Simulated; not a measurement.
# Ta2N: 9 runs along one coordinate

System: Ta2N (P-1, 3 atoms in the cell).
Method: DFT PBEsol, scalar-relativistic, plane waves, PAW, PAW set soft_1, no spin polarisation.

The 9 runs differ only in the geometry, by a strain of the cell at fixed fractional positions. Against run 5, the strain is εzz = η. The structure derives from a Materials Project entry.

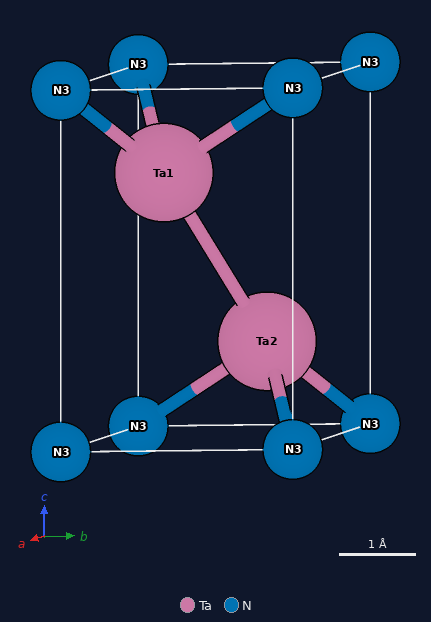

Figure 1. The structure of run 5 (ball-and-stick view of the cell of the calculation, set on other vectors, seen slightly off an axis; atoms are numbered from 1 in the order of the input). An atom can appear more than once, as a periodic image.

**Input of run 5**
```yaml
crystal:
  lattice:
    - [3.078259549, -0.1616086263, 0.0]
    - [-1.6790869503, 2.746655282, 0.0]
    - [0.0, 0.0, 4.823932937]
  atoms:
    - { symbol: Ta, position: [0.6666666667, 0.3333333333, 0.7463700642] }
    - { symbol: Ta, position: [0.3333333333, 0.6666666667, 0.2536299358] }
    - { symbol: "N", position: [0.0, 0.0, 0.0] }
basis:
  ecutwfc: 520.0
kpoints:
  mp_grid: { grid: [15, 15, 8] }
hamiltonian:
  xc: pbesol
  pseudopotentials: { kind: paw, paw: { folder: soft_1 } }
scf:
  occupations: { method: gaussian, width: 0.15 }
output:
  forces: true
  stress: true
  eigenvalues: true
```

Command:
```bash
dft run input.yaml --threads 2 --pin off --max-ram 4096MiB --backend cpu --events-out ev --progress --plain --runs-dir out
```

Lattice vectors (Å) and fractional positions of run 5:
```
   3.078260   -0.161609    0.000000
  -1.679087    2.746655    0.000000
   0.000000    0.000000    4.823933
Ta  0.666667  0.333333  0.746370
Ta  0.333333  0.666667  0.253630
N   0.000000  0.000000  0.000000
```

Run 3 differs from it as follows:
```diff
-    - [0.0, 0.0, 4.823932937]
+    - [0.0, 0.0, 4.6550952842]
```

**Results, with one run withheld**

```tsv
run	strain parameter η (%)	free energy per atom, from the lowest run given (meV)	pressure (GPa)
1	−7.0000	122.99	29.68
2	−5.2500	69.77	21.99
3	−3.5000	?	?
4	−1.7500	9.84	8.64
5	0.0000	0.00	2.89
6	1.7500	1.69	−2.31
7	3.5000	13.60	−7.00
8	5.2500	34.63	−11.21
9	7.0000	63.81	−14.99
```

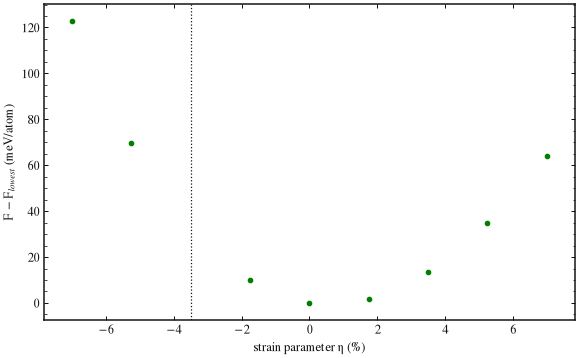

Figure 2. Free energy per atom of the runs given; the dotted line marks run 3.

Estimate the energy of run 3 from the others.

A cubic polynomial in the coordinate, fitted to the 8 runs given, misses them by at most 0.23 meV per atom. With x = η − 0.4375, it reads F = −0.7445 − 0.57985 x + 1.8527 x² − 0.04086 x³ (meV per atom). At run 3 it gives 32.76 meV per atom, and the run itself gives 32.59. The fit has its minimum at η = 0.5948 %.

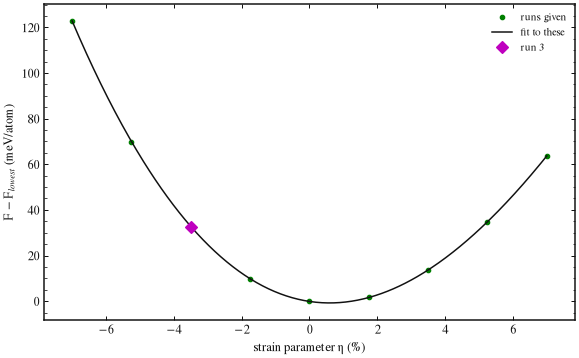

Figure 3. The fit and the withheld run.

**Output, shortened to warnings, some set-up lines, iterations and results (run 3)**
```
Warning: [file] the record states the generating functional pbe (its physics header spells it `PBE`), which answers neither for hamiltonian.xc's functional nor for the pbesol family's — results may be inconsistent (PPs are generated against a specific XC)
Warning: [file] the record states the generating functional pbe (its physics header spells it `PBE`), which answers neither for hamiltonian.xc's functional nor for the pbesol family's — results may be inconsistent (PPs are generated against a specific XC)
Basis set: ecut = 520 eV, 1031 PW (Γ), exchange–correlation on 48×48×72 points (8 copies of the dense FFT grid, shifted against one another)
Symmetry: 2 space group operations
k-points: 901 of 1800
Initial density: superposition of atomic densities (chi_scale 0.1, normalization cell, long waves kept (reshape's long-wave potential 0.04 eV rms))
[...]
SCF iter   1: F=—  HF=-19996.564931 eV  |F-HF|=—  |Δ(HF+E_count)|=         —  Δρ=5.76e-2  dr2=3.03e0  ethr=3.10e-3  ⟨swp⟩=4.9  Hψ=70418  notcnv=0
SCF iter   2: F=—  HF=-19996.129435 eV  |F-HF|=—  |Δ(HF+E_count)|=   4.35e-1  Δρ=3.39e-2  dr2=1.16e0  ethr=3.10e-3  ⟨swp⟩=2.0  Hψ=29095  notcnv=0  defer=177
SCF iter   3: F=—  HF=-19995.832799 eV  |F-HF|=—  |Δ(HF+E_count)|=   2.97e-1  Δρ=1.14e-2  dr2=1.03e-1  ethr=3.10e-3  ⟨swp⟩=2.3  Hψ=28638  notcnv=0  defer=177
SCF iter   4: F=—  HF=-19995.810124 eV  |F-HF|=—  |Δ(HF+E_count)|=   2.27e-2  Δρ=2.91e-3  dr2=3.15e-3  ethr=3.32e-4  ⟨swp⟩=1.3  Hψ=25767  notcnv=0  defer=170
SCF iter   5: F=—  HF=-19995.809168 eV  |F-HF|=—  |Δ(HF+E_count)|=   9.55e-4  Δρ=3.85e-4  dr2=4.58e-5  ethr=1.02e-5  ⟨swp⟩=2.0  Hψ=23700  notcnv=0  defer=170
SCF iter   6: F=—  HF=-19995.809166 eV  |F-HF|=—  |Δ(HF+E_count)|=   2.77e-6  Δρ=8.85e-5  dr2=3.17e-6  ethr=1.48e-7  ⟨swp⟩=2.6  Hψ=26150  notcnv=0  defer=170
SCF iter   7: F=—  HF=-19995.809165 eV  |F-HF|=—  |Δ(HF+E_count)|=   8.33e-7  Δρ=1.56e-5  dr2=1.02e-7  ethr=1.02e-8  ⟨swp⟩=2.0  Hψ=21335  notcnv=0  defer=170
SCF iter   8: F=-19995.809165 eV  HF=-19995.809165 eV  |F-HF|=1.15e-9  |Δ(HF+E_count)|=   2.97e-8  Δρ=2.51e-6  dr2=2.34e-9  ethr=3.23e-10  ⟨swp⟩=5.9  Hψ=70752  notcnv=0
SCF 1 converged in 8 iterations: F = -19995.809165 eV  dr2 = 2.34e-9
SCF converged after 8 iterations
Free energy (F): -19995.809165 eV
Harris-Foulkes:  -19995.809165 eV  (|F-HF|=1.15e-9)
Internal energy: -19995.796630 eV  (E = F + TS)
E sigma→0 (E₀):  -19995.802898 eV
Entropy (-TS):   -0.012534 eV (-4.178 meV/atom)
Fermi energy:    20.765012 eV
--- Per-component energies (eV) ---
  E_band       = -142.136096
  E_kinetic    = 922.778768
  E_local      = -1158.858851  (includes V_loc(G=0)·N_el)
  E_nonlocal   = 18.374164
  E_hartree    = 426.393184
  E_xc         = -699.856458
  E_vxc        = -546.260448  (∫ρ·V_xc dr)
  E_paw        = -16486.562633  (= ΣΔE_a)
  E_vpaw       = -230.956721  (= ΣTr[D̂ρ^β])
  E_aug_tail   = 0.000051  (compensation charges beyond the density's cutoff)
  E_ewald      = -3018.520381
  E_core_change = 0.455524  (= ΣΔE_core)
  E_smearing   = -0.012534  (= −TS)
  E_closure    = 0.000000  (closes the sum)
  Σ components = -19995.809165   (vs F -19995.809165, Δ=0.00e0)
--- Forces (eV/Å), atoms counted from 1 ---
  atom   1  Ta     0.14090151     0.01935430    -0.23712422
  atom   2  Ta    -0.14090151    -0.01935430     0.23712422
  atom   3  N      0.00000000     0.00000000     0.00000000
  max |Σ_I F_I| component: 0.00e0 eV/Å
--- Stress (GPa, compression-positive) ---
       12.187674      18.482778      -7.019080
       18.482778      12.124185      -0.941528
       -7.019081      -0.941528      20.662044
  P = ⅓ Tr σ = 14.9913 GPa (149.913 kbar)
```

The program warns: the PAW datasets were made with another functional. Spin–orbit coupling is left out, which matters for Ta. The cell holds an odd number of electrons but the run has no spin polarisation.

Timing: 9 timed runs behind this (PBEsol single point; inputs of 3 atoms) took 11 to 15 s of wall time each (median 13 s), on 2 threads of Intel Xeon 6975P-C (Granite Rapids). The hosts were shared, and the program was a development build.
